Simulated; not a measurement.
## Geometry relaxation of CrSe$_{2}$ (part 1 of 2)

System: CrSe$_{2}$ (3 atoms in the cell).
Method: DFT PBE+D3(BJ), scalar-relativistic, plane waves, PAW.

The structure derives from a Materials Project entry. The run did not end well.

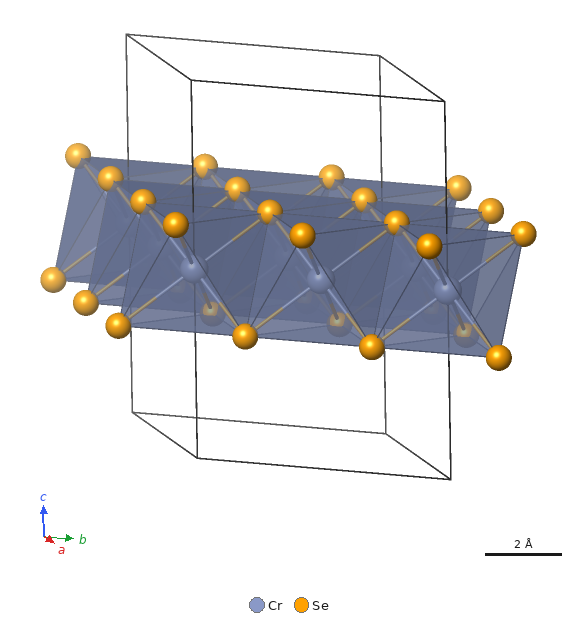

*The starting structure (polyhedral view of the 2 × 2 repeat of the cell, with the vacuum cut short, seen slightly off an axis; polyhedra are completed across the faces of the cell). An atom can appear more than once, as a periodic image.*

## The input
```yaml
crystal:
  lattice:
    - [3.0059711229, -1.7335913295, 0.0091103712]
    - [3.0059711229, 1.7335913295, 0.0091103712]
    - [-0.9211258183, 0.0, 11.6725464886]
  atoms:
    - { symbol: Cr, position: [0.0, 0.0, 0.0], spin: 2.62 }
    - { symbol: Se, position: [0.6855419899, 0.6855419899, 0.1282893619], spin: -0.2 }
    - { symbol: Se, position: [0.3144580101, 0.3144580101, 0.8717106381], spin: -0.2 }
basis:
  ecutwfc: 420
kpoints:
  mp_grid: { grid: [14, 14, 4] }
hamiltonian:
  xc: pbe
  dispersion: d3bj
scf:
  occupations: { method: gaussian, width: 0.1 }
output:
  forces: true
  stress: true
  eigenvalues: true
  populations: true
  write_density: true
  write_potential: true
  elf: true
  volumetric_format: npy
magnetization:
  spin_polarized: true
relax:
  adjacent_minimum: "off"
  f_tol: 0.005
  max_steps: 80
  cell: { stress_tol: 0.05 }
```

Run on 1 thread of Arm Neoverse V2, 24 GiB of memory available, shared host.

Launched with:
```bash
dft run input.yaml --threads 1 --pin off --max-ram 2560MiB --backend cpu --events-out ev --progress --plain --runs-dir out
```

## Output
```
Engine: dft, aarch64-unknown-linux-gnu
Pseudopotentials: kind: paw
Pseudopotential: Cr, paw, valence charge 14, recommended cutoff 420 eV (normal), Cr.paw
Pseudopotential: Se, paw, valence charge 16, recommended cutoff 420 eV (normal), Se.paw
Functional definition: PBE
  parameter kappa = 0.804
  parameter beta = 0.06672455060314922
  exchange = pbe_x(kappa = kappa, mu = beta*pi^2/3)
  correlation = pbe_c(beta = beta)
Crystal: 3 atoms, lattice volume = 121.683 Å³
Basis set: ecut = 420 eV, 2367 PW (Γ), exchange–correlation on 48×48×160 points (8 copies of the dense FFT grid, shifted against one another)
Bands: 30, of which v1, the nominal top of the filled ones, is band 23 counted from 1 (22 counted from 0)
Symmetry: 4 space group operations
Space group: C2/m (ITA 12), of the structure as read, at distance tolerance 5.0e-5 Å
Magnetic group: BNS 12.58 (UNI 65), of the structure as read, at distance tolerance 5.0e-5 Å
k-points: 219 of 784
Non-local potential: Cr, projectors of the file, l = 0: 3, l = 1: 2, l = 2: 3, l = 3: 1
Non-local potential: Se, projectors of the file, l = 0: 2, l = 1: 2, l = 2: 3, l = 3: 1
PAW form: soft (Blöchl's): semilocal exchange-correlation on the pseudo side does not see the compensation charge
PAW one-centre angular grid: Cr, 590 points (default); XC on 64 Gauss nodes
PAW one-centre angular grid: Se, 590 points (default); XC on 64 Gauss nodes
Initial density: superposition of atomic densities (neutral atoms: chi_scale 0, normalization atom)
Starting moments: Σ|m| = 3.02 μB on 3 of 3 sites
Initial wavefunctions: pseudopotential atomic-orbital guess
Functional: x = pbe(κ = 0.804, μ = 0.2195149727645171), c = pbe(β = 0.06672455060314922)
SCF iter   1: F=—  HF=-14317.990739 eV  |F-HF|=—  |Δ(HF+E_count)|=         —  Δρ=3.17e-2 (↑3.17e-2 ↓2.73e-2)  dr2=4.21e0  dr2_m=6.89e-2  M=2.065 μB ∫|m|=2.677 μB  β_m=0.30  ethr=3.10e-3  ⟨swp⟩=7.1  Hψ=57186  notcnv=0
Mixer restart at iter 1: flushing history
preconditioner: auto → LDOS  [metal: Δε(μ)=0.037 eV  Ē_g=8.898 eV  σ=0.100 eV  W_gap=0.20  n_scr=32 (ndim 8)  ℏωp=14.3 eV  f_vac=0.475  D(μ)=3.71/eV (n_scr^D=32)]
spin=Collinear: LDOS preconditioning applied to the charge; magnetization (m = ρ↑ − ρ↓) channel mixes plain (no charge-response kernel on spin).
SCF iter   2: F=—  HF=-14317.733121 eV  |F-HF|=—  |Δ(HF+E_count)|=   2.58e-1  Δρ=1.84e-2 (↑1.43e-2 ↓1.84e-2)  dr2=1.31e0  dr2_m=4.70e-2  M=2.088 μB ∫|m|=2.769 μB  β_m=0.45  ethr=3.10e-3  ⟨swp⟩=2.1  Hψ=21518  notcnv=0  defer=842
SCF iter   3: F=—  HF=-14318.100505 eV  |F-HF|=—  |Δ(HF+E_count)|=   3.67e-1  Δρ=7.87e-3 (↑5.33e-3 ↓7.87e-3)  dr2=7.27e-2  dr2_m=3.77e-2  M=2.141 μB ∫|m|=2.898 μB  β_m=0.66  ethr=2.85e-3  ⟨swp⟩=2.2  Hψ=18904  notcnv=0  defer=841
SCF iter   4: F=—  HF=-14318.196034 eV  |F-HF|=—  |Δ(HF+E_count)|=         —  Δρ=5.51e-3 (↑5.51e-3 ↓3.91e-3)  dr2=5.26e-3  dr2_m=2.43e-2  M=2.202 μB ∫|m|=3.120 μB  β_m=0.66  ethr=1.58e-4  ⟨swp⟩=2.2  Hψ=24717  notcnv=0  defer=880
SCF iter   5: F=—  HF=-14318.193405 eV  |F-HF|=—  |Δ(HF+E_count)|=   2.63e-3  Δρ=1.84e-3 (↑1.84e-3 ↓1.07e-3)  dr2=1.28e-3  dr2_m=2.25e-3  M=2.198 μB ∫|m|=3.136 μB  β_m=0.78  ethr=1.14e-5  ⟨swp⟩=2.0  Hψ=21538  notcnv=0  defer=901
SCF iter   6: F=—  HF=-14318.192676 eV  |F-HF|=—  |Δ(HF+E_count)|=   7.29e-4  Δρ=1.35e-4 (↑6.83e-5 ↓1.35e-4)  dr2=1.69e-5  dr2_m=8.13e-6  M=2.192 μB ∫|m|=3.141 μB  β_m=0.84  ethr=2.78e-6  ⟨swp⟩=2.0  Hψ=16824  notcnv=0  defer=901
SCF iter   7: F=—  HF=-14318.192700 eV  |F-HF|=—  |Δ(HF+E_count)|=   2.34e-5  Δρ=4.82e-5 (↑4.82e-5 ↓2.97e-5)  dr2=2.96e-6  dr2_m=1.28e-6  M=2.192 μB ∫|m|=3.143 μB  β_m=0.75  ethr=3.67e-8  ⟨swp⟩=2.9  Hψ=24172  notcnv=0  defer=901
SCF iter   8: F=—  HF=-14318.192698 eV  |F-HF|=—  |Δ(HF+E_count)|=   2.18e-6  Δρ=1.99e-5 (↑1.99e-5 ↓1.44e-5)  dr2=9.99e-8  dr2_m=3.10e-7  M=2.192 μB ∫|m|=3.143 μB  β_m=0.81  ethr=6.44e-9  ⟨swp⟩=2.0  Hψ=22815  notcnv=0  defer=901
SCF iter   9: F=—  HF=-14318.192698 eV  |F-HF|=—  |Δ(HF+E_count)|=   4.78e-8  Δρ=6.95e-6 (↑6.95e-6 ↓2.33e-6)  dr2=5.78e-8  dr2_m=1.86e-8  M=2.192 μB ∫|m|=3.144 μB  β_m=0.73  ethr=2.17e-10  ⟨swp⟩=2.9  Hψ=25888  notcnv=0  defer=901
SCF iter  10: F=—  HF=-14318.192698 eV  |F-HF|=—  |Δ(HF+E_count)|=   5.29e-9  Δρ=1.89e-6 (↑1.89e-6 ↓8.67e-7)  dr2=6.12e-9  dr2_m=1.15e-9  M=2.192 μB ∫|m|=3.144 μB  β_m=0.74  ethr=1.26e-10  ⟨swp⟩=2.3  Hψ=16419  notcnv=0  defer=901
SCF iter  11: F=-14318.192698 eV  HF=-14318.192698 eV  |F-HF|=3.64e-12  |Δ(HF+E_count)|=  6.18e-11  Δρ=2.16e-7 (↑2.16e-7 ↓1.72e-7)  dr2=9.56e-11  dr2_m=1.72e-11  M=2.192 μB ∫|m|=3.144 μB  ethr=1.33e-11  ⟨swp⟩=12.7  Hψ=83207  notcnv=0
WARN: dispersion: an atom stands within reach of a switch of its C6 between two reference coordination numbers of its element: through that C6 alone, e_disp changes by 0.025 eV or more while the distances to its neighbours run over a stretch of 0.05 Å that contains this geometry (sites counted from 0 in the run's list of atoms or, in a supercell that it derives, in that cell's: here a list of 3) — site 0 (Cr): coordination number 6.164 (about 5.95 to 6.38 with every neighbour 0.05 Å farther or nearer), switch near 6.223 between the references 1.827 (weight 0.98) and 10.619 (weight 0.02), e_disp changing by some 0.17 eV. This is how the published method behaves, and the energy and the forces stay consistent. Where you compare this geometry's total energy with another's, compare their components.e_disp too, and, where the geometries are yours to choose, keep both on one side of the switch, which a site's coordination number tells: a relaxation that ends in reach of it can search the other side under relax.adjacent_minimum: search, except where no move that the cell, the constraints and the symmetry allow carries the atom there
SCF 1 converged in 11 iterations: F = -14318.192698 eV  dr2 = 9.56e-11
  greatest PAW one-centre occupation: 1.000 electrons in one spin orbital (limit 2), on the Cr atom at site 0 (counted from 0), in its partial waves of l = 0
relax step   1: F+E_penalty+E_count = -14318.19269758 eV  Δ(F+E_penalty+E_count) = +0.000e0 eV  max|allowed force component| = 5.377e-2 eV/Å  Δτ_max = 0.0000 Å  P = -0.388 GPa  Ω = 121.683 Å³  (11 SCF iters, dr2 threshold 1.00e-7 eV, accepted)
Crystal: 3 atoms, lattice volume = 120.082 Å³
Basis set: ecut = 420 eV, 2335 PW (Γ), exchange–correlation on 48×48×160 points (8 copies of the dense FFT grid, shifted against one another)
Initial density: handed on by an earlier stage of this run
Starting moments: Σ|m| = 3.02 μB on 3 of 3 sites; this step starts from the density that it was given
Initial wavefunctions: those handed on with the density
iter 1 solved again at ethr=2.21e-6 eV; its pass at ethr=3.10e-3 eV (dr2=1.02e-3 eV) is discarded
SCF iter   1: F=—  HF=-14318.143031 eV  |F-HF|=—  |Δ(HF+E_count)|=         —  Δρ=1.06e-3 (↑1.06e-3 ↓5.08e-4)  dr2=1.05e-3  dr2_m=5.65e-4  M=2.187 μB ∫|m|=3.109 μB  β_m=0.65  ethr=2.21e-6  ⟨swp⟩=2.4  Hψ=65465  notcnv=0
preconditioner: auto → LDOS  [metal: Δε(μ)=0.011 eV  Ē_g=8.739 eV  σ=0.100 eV  W_gap=0.06  n_scr=6 (ndim 8)  ℏωp=14.4 eV  f_vac=0.484  D(μ)=2.88/eV (n_scr^D=6)]
spin=Collinear: LDOS preconditioning applied to the charge; magnetization (m = ρ↑ − ρ↓) channel mixes plain (no charge-response kernel on spin).
SCF iter   2: F=—  HF=-14318.143047 eV  |F-HF|=—  |Δ(HF+E_count)|=   1.56e-5  Δρ=1.95e-4 (↑1.95e-4 ↓1.59e-4)  dr2=1.71e-4  dr2_m=1.99e-5  M=2.193 μB ∫|m|=3.114 μB  β_m=0.48  ethr=2.21e-6  ⟨swp⟩=2.0  Hψ=16317  notcnv=0
SCF iter   3: F=—  HF=-14318.143099 eV  |F-HF|=—  |Δ(HF+E_count)|=   5.20e-5  Δρ=1.10e-4 (↑1.10e-4 ↓9.44e-5)  dr2=3.20e-5  dr2_m=6.66e-6  M=2.193 μB ∫|m|=3.114 μB  β_m=0.56  ethr=3.71e-7  ⟨swp⟩=2.0  Hψ=16016  notcnv=0
SCF iter   4: F=—  HF=-14318.143111 eV  |F-HF|=—  |Δ(HF+E_count)|=   1.21e-5  Δρ=4.72e-5 (↑3.71e-5 ↓4.72e-5)  dr2=1.07e-6  dr2_m=1.68e-6  M=2.194 μB ∫|m|=3.115 μB  β_m=0.76  ethr=6.96e-8  ⟨swp⟩=2.0  Hψ=19759  notcnv=0
SCF iter   5: F=—  HF=-14318.143111 eV  |F-HF|=—  |Δ(HF+E_count)|=   7.04e-8  Δρ=9.70e-6 (↑7.80e-6 ↓9.70e-6)  dr2=3.23e-7  dr2_m=2.84e-8  M=2.194 μB ∫|m|=3.115 μB  β_m=0.68  ethr=2.32e-9  ⟨swp⟩=2.1  Hψ=23280  notcnv=0
SCF iter   6: F=-14318.143111 eV  HF=-14318.143111 eV  |F-HF|=2.36e-10  |Δ(HF+E_count)|=   9.14e-8  Δρ=1.88e-6 (↑1.88e-6 ↓1.52e-6)  dr2=3.57e-9  dr2_m=2.32e-9  M=2.195 μB ∫|m|=3.115 μB  ethr=6.52e-10  ⟨swp⟩=8.8  Hψ=92931  notcnv=0
WARN: dispersion: an atom stands within reach of a switch of its C6 between two reference coordination numbers of its element: through that C6 alone, e_disp changes by 0.025 eV or more while the distances to its neighbours run over a stretch of 0.05 Å that contains this geometry (sites counted from 0 in the run's list of atoms or, in a supercell that it derives, in that cell's: here a list of 3) — site 0 (Cr): coordination number 6.214 (about 6.00 to 6.43 with every neighbour 0.05 Å farther or nearer), switch near 6.223 between the references 1.827 (weight 0.65) and 10.619 (weight 0.35), e_disp changing by some 0.18 eV. This is how the published method behaves, and the energy and the forces stay consistent. Where you compare this geometry's total energy with another's, compare their components.e_disp too, and, where the geometries are yours to choose, keep both on one side of the switch, which a site's coordination number tells: a relaxation that ends in reach of it can search the other side under relax.adjacent_minimum: search, except where no move that the cell, the constraints and the symmetry allow carries the atom there
SCF 2 converged in 6 iterations: F = -14318.143111 eV  dr2 = 3.57e-9
relax step   2: F+E_penalty+E_count = -14318.14311113 eV  Δ(F+E_penalty+E_count) = +4.959e-2 eV  max|allowed force component| = 2.001e0 eV/Å  Δτ_max = 0.0075 Å  P = +15.353 GPa  Ω = 120.082 Å³  energy of the carried Pulay correction = +1.348e-4 eV  (6 SCF iters, dr2 threshold 3.00e-7 eV, rejected (line search))
[... from here on the SCF iterations and repeated set-up lines of each step are left out, up to the last step ...]
SCF 3 converged in 9 iterations: F = -14318.192810 eV  dr2 = 7.83e-12
relax step   3: F+E_penalty+E_count = -14318.19280981 eV  Δ(F+E_penalty+E_count) = -1.122e-4 eV  max|allowed force component| = 4.004e-2 eV/Å  Δτ_max = 0.0010 Å  P = -0.289 GPa  Ω = 121.580 Å³  energy of the carried Pulay correction = +8.620e-6 eV  (9 SCF iters, accepted)
SCF 4 converged in 6 iterations: F = -14318.193141 eV  dr2 = 2.54e-10
relax step   4: F+E_penalty+E_count = -14318.19314139 eV  Δ(F+E_penalty+E_count) = -3.316e-4 eV  max|allowed force component| = 3.961e-2 eV/Å  Δτ_max = 0.0066 Å  P = +0.288 GPa  Ω = 120.928 Å³  energy of the carried Pulay correction = +6.333e-5 eV  (6 SCF iters, dr2 threshold 2.73e-7 eV, accepted)
SCF 5 converged in 6 iterations: F = -14318.193601 eV  dr2 = 2.79e-9
relax step   5: F+E_penalty+E_count = -14318.19360063 eV  Δ(F+E_penalty+E_count) = -4.592e-4 eV  max|allowed force component| = 3.409e-2 eV/Å  Δτ_max = 0.0073 Å  P = +0.222 GPa  Ω = 120.323 Å³  energy of the carried Pulay correction = +1.144e-4 eV  (6 SCF iters, dr2 threshold 3.00e-7 eV, accepted)
SCF 6 converged in 7 iterations: F = -14318.197146 eV  dr2 = 2.82e-8
relax step   6: F+E_penalty+E_count = -14318.19714600 eV  Δ(F+E_penalty+E_count) = -3.545e-3 eV  max|allowed force component| = 1.732e-1 eV/Å  Δτ_max = 0.0679 Å  P = +0.916 GPa  Ω = 114.638 Å³  energy of the carried Pulay correction = +6.068e-4 eV  (7 SCF iters, dr2 threshold 2.70e-7 eV, accepted)
SCF 7 converged in 7 iterations: F = -14318.198211 eV  dr2 = 6.44e-8
relax step   7: F+E_penalty+E_count = -14318.19821064 eV  Δ(F+E_penalty+E_count) = -1.065e-3 eV  max|allowed force component| = 4.073e-1 eV/Å  Δτ_max = 0.0682 Å  P = +2.190 GPa  Ω = 109.084 Å³  energy of the carried Pulay correction = +1.111e-3 eV  (7 SCF iters, dr2 threshold 3.00e-7 eV, accepted)
SCF 8 converged in 5 iterations: F = -14318.200040 eV  dr2 = 5.79e-8
relax step   8: F+E_penalty+E_count = -14318.20004032 eV  Δ(F+E_penalty+E_count) = -1.830e-3 eV  max|allowed force component| = 1.344e-1 eV/Å  Δτ_max = 0.0132 Å  P = +0.154 GPa  Ω = 110.434 Å³  energy of the carried Pulay correction = +9.864e-4 eV  (5 SCF iters, dr2 threshold 3.00e-7 eV, accepted)
SCF 9 converged in 6 iterations: F = -14318.200894 eV  dr2 = 1.31e-8
relax step   9: F+E_penalty+E_count = -14318.20089356 eV  Δ(F+E_penalty+E_count) = -8.532e-4 eV  max|allowed force component| = 1.426e-1 eV/Å  Δτ_max = 0.0171 Å  P = +0.117 GPa  Ω = 109.204 Å³  energy of the carried Pulay correction = +1.100e-3 eV  (6 SCF iters, dr2 threshold 3.00e-7 eV, accepted)
SCF 10 converged in 7 iterations: F = -14318.191134 eV  dr2 = 6.35e-9
relax step  10: F+E_penalty+E_count = -14318.19113434 eV  Δ(F+E_penalty+E_count) = +9.759e-3 eV  max|allowed force component| = 1.040e0 eV/Å  Δτ_max = 0.1599 Å  P = +10.228 GPa  Ω = 101.003 Å³  energy of the carried Pulay correction = +1.890e-3 eV  (7 SCF iters, dr2 threshold 3.00e-7 eV, rejected (line search))
SCF 11 converged in 11 iterations: F = -14318.208140 eV  dr2 = 2.25e-12
relax step  11: F+E_penalty+E_count = -14318.20813950 eV  Δ(F+E_penalty+E_count) = -7.246e-3 eV  max|allowed force component| = 5.286e-2 eV/Å  Δτ_max = 0.0661 Å  P = +0.052 GPa  Ω = 105.670 Å³  energy of the carried Pulay correction = +1.434e-3 eV  (11 SCF iters, accepted)
SCF 12 converged in 7 iterations: F = -14318.212781 eV  dr2 = 1.17e-9
relax step  12: F+E_penalty+E_count = -14318.21278131 eV  Δ(F+E_penalty+E_count) = -4.642e-3 eV  max|allowed force component| = 1.200e-1 eV/Å  Δτ_max = 0.0518 Å  P = +0.664 GPa  Ω = 102.552 Å³  energy of the carried Pulay correction = +1.737e-3 eV  (7 SCF iters, dr2 threshold 1.75e-7 eV, accepted)
SCF 13 converged in 8 iterations: F = -14318.219819 eV  dr2 = 5.55e-9
relax step  13: F+E_penalty+E_count = -14318.21981935 eV  Δ(F+E_penalty+E_count) = -7.038e-3 eV  max|allowed force component| = 3.253e-1 eV/Å  Δτ_max = 0.0795 Å  P = +2.470 GPa  Ω = 97.974 Å³  energy of the carried Pulay correction = +2.197e-3 eV  (8 SCF iters, dr2 threshold 3.00e-7 eV, accepted)
Crystal: 3 atoms, lattice volume = 96.737 Å³
Basis set: ecut = 420 eV, 1871 PW (Γ), exchange–correlation on 48×48×160 points (8 copies of the dense FFT grid, shifted against one another)
iter 1 solved again at ethr=9.04e-5 eV; its pass at ethr=3.10e-3 eV (dr2=4.16e-2 eV) is discarded
```

The PBE+D3(BJ) cell relaxation behind this (3 atoms in its input) was stopped at its time limit after 22 min of wall time on one thread of Arm Neoverse V2. The machine was shared with other jobs. The program was a development build.
